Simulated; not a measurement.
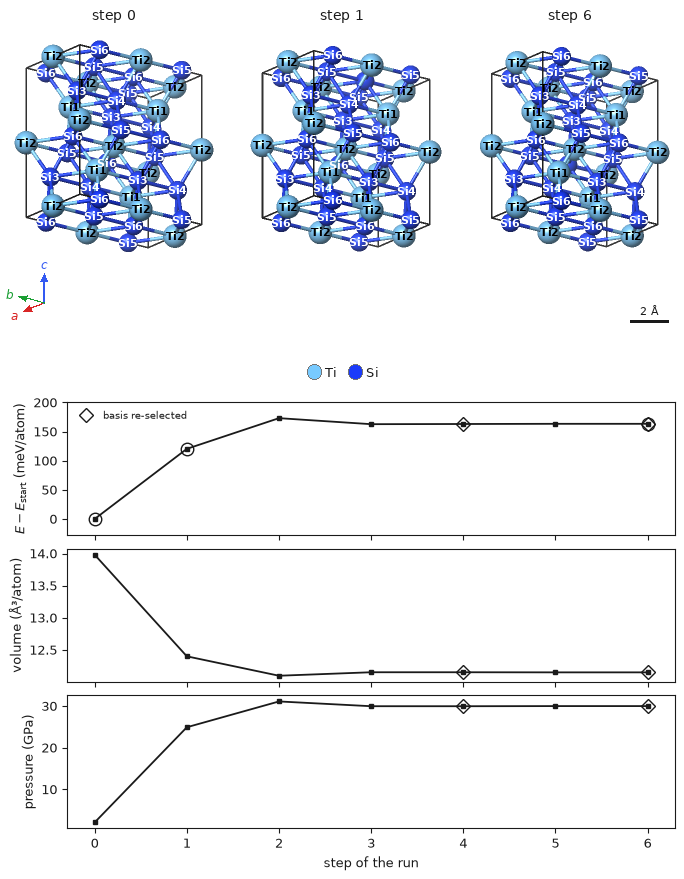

Frames of a relaxation of crystalline TiSi$_{2}$ (set up in Fddd), marked on the history of the run. The picture is a ball-and-stick view of the conventional cell (4 times the calculation's cell), seen from a free direction. Lengths and directions refer to the drawn axes.

The run lets cell and atoms move.

These are results of an electronic-structure code, Kohn-Sham DFT of a periodic cell, PBE, built-in PAW, not measurements.

Input
```yaml
crystal:
  lattice:
    - [0.0, 4.1175163063, 4.2628978354]
    - [2.3895119538, 0.0, 4.2628978354]
    - [2.3895119538, 4.1175163063, 0.0]
  atoms:
    - { symbol: Ti, position: [0.75, 0.75, 0.75] }
    - { symbol: Ti, position: [0.5, 0.5, 0.5] }
    - { symbol: Si, position: [0.41256561, 0.08743439, 0.41256561] }
    - { symbol: Si, position: [0.08743439, 0.41256561, 0.08743439] }
    - { symbol: Si, position: [0.16256561, 0.83743439, 0.16256561] }
    - { symbol: Si, position: [0.83743439, 0.16256561, 0.83743439] }
hamiltonian:
  xc: pbe
  pseudopotentials: { kind: paw }
kpoints:
  mp_grid: { grid: [7, 7, 7] }
scf:
  occupations: { method: fermi_dirac, width: 0.05 }
output:
  forces: true
  stress: true
  eigenvalues: true
relax:
  f_tol: 0.01
  max_steps: 40
  cell: { stress_tol: 0.05, p_target: 30.0 }
```

Launched with:
```bash
dft run input.yaml --threads 2 --pin off --max-ram 5632MiB --backend cpu --events-out ev --progress --plain --runs-dir out
```

What happens along the run?

Over 4 accepted moves (6 points after the start) the energy rises by 163 meV per atom. With the target pressure of 30 GPa, the enthalpy E + pV changes by −179 meV per atom. The largest force component goes from 0.02 to 0.00087 eV/Å. The pressure goes from 2.07 to 30.00 GPa. At 2 points the geometry stayed and the basis and grid were re-selected for the new cell (energy shift of 0.3 meV per atom at most each time). The largest moves relative to the cell, 0.009 Å, are those of Si3, Si4, Si5 and Si6. Si6 goes along −b. Ti stays in place. Cell: a 4.779 → 4.557 Å (−4.6 %), b 8.235 → 7.774 Å (−5.6 %), c 8.526 → 8.231 Å (−3.5 %). Volume −13.1 %. Some distances before and after: Ti1–Si3 2.779 → 2.614 Å, Ti1–Ti2 3.195 → 3.051 Å, Si3–Si4 2.677 → 2.545 Å, Ti1–Si3 (another image) 2.739 → 2.610 Å. The space group stays Fddd (No. 70). Energy changes below include the shifts from bases selected anew. From step 0 to 1: volume −11.3 %, energy +120 meV per atom. From step 1 to 6: volume −2.0 %, energy +43.0 meV per atom.

```json
{"step": "0", "E − E(0), meV/atom": "0.00", "largest force component, eV/Å": "0.0204", "pressure, GPa": "2.07", "volume, Å³/atom": "13.981", "note": ""}
{"step": "1", "E − E(0), meV/atom": "120.40", "largest force component, eV/Å": "0.0049", "pressure, GPa": "24.92", "volume, Å³/atom": "12.400", "note": ""}
{"step": "2", "E − E(0), meV/atom": "173.11", "largest force component, eV/Å": "0.0016", "pressure, GPa": "31.11", "volume, Å³/atom": "12.098", "note": ""}
{"step": "3", "E − E(0), meV/atom": "162.77", "largest force component, eV/Å": "0.0019", "pressure, GPa": "29.97", "volume, Å³/atom": "12.152", "note": ""}
{"step": "4", "E − E(0), meV/atom": "163.07", "largest force component, eV/Å": "0.0018", "pressure, GPa": "29.97", "volume, Å³/atom": "12.152", "note": "same geometry, new basis"}
{"step": "5", "E − E(0), meV/atom": "163.39", "largest force component, eV/Å": "0.0009", "pressure, GPa": "30.00", "volume, Å³/atom": "12.151", "note": ""}
{"step": "6", "E − E(0), meV/atom": "163.39", "largest force component, eV/Å": "0.0009", "pressure, GPa": "30.00", "volume, Å³/atom": "12.151", "note": "same geometry, new basis"}
```

Run time: the PBE cell relaxation behind this (6 atoms in its input) took 38 s (wall time) on 2 threads of Arm Neoverse V1, with a peak memory of 0.42 GiB. The host was shared, and the program was a development build.
